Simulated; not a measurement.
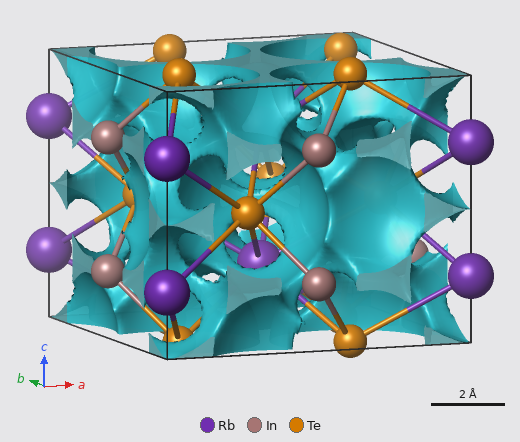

The teal surface encloses the points that the centre of a probe sphere of radius 0.15 Å can occupy in RbInTe$_{2}$ (I4/mcm), computed on a grid of about 0.15 Å (1×1×1 cells shown, view slightly off an axis; pale faces close the region where the box cuts it).

Hard-sphere model; Shannon crystal radii (six-coordinate where tabulated): Rb 1.66 Å, In 0.94 Å, Te 2.07 Å.

Origin of the cell: the input geometry of an electronic-structure calculation (not necessarily at equilibrium).

```
Rb In Te
1.0
     8.98319    0.00000    0.00000
     0.00000    8.98319    0.00000
     0.00000    0.00000    7.44599
Rb In Te
4 4 8
Direct
  0.00000 0.00000 0.75000
  0.00000 0.00000 0.25000
  0.50000 0.50000 0.25000
  0.50000 0.50000 0.75000
  0.50000 0.00000 0.25000
  0.00000 0.50000 0.25000
  0.00000 0.50000 0.75000
  0.50000 0.00000 0.75000
  0.33158 0.16842 0.50000
  0.66842 0.16842 0.00000
  0.83158 0.33158 0.50000
  0.16842 0.33158 0.00000
  0.83158 0.66842 0.00000
  0.16842 0.66842 0.50000
  0.33158 0.83158 0.00000
  0.66842 0.83158 0.50000
```

Describe the connectivity of the accessible space.

Answer. Where they connect, they form a three-dimensional network.

What share of the cell can the probe's centre reach?

Answer. About 21 % of the volume (130 Å³ of 600.9 Å³).

Give the largest included and the largest free sphere.

Answer. The largest sphere that fits anywhere has a diameter of 1.50 Å; the largest that can travel through the crystal, about 0.9 Å.

How does the connectivity change as the probe shrinks?

Answer. Below a radius of about 0.47 Å the space forms one-dimensional channels along [001]. Below a radius of about 0.40 Å the space forms a three-dimensional network. These are grid estimates, good to about 0.05 Å.

The PBE single point behind this (16 atoms in its input) took 16 s (wall time) on 4 threads (processor not recorded). The command was `dft run input.yaml --threads 4 --pin off --max-ram 5120MiB --backend cpu --events-out ev --progress --plain --runs-dir out`. The program was a development build.
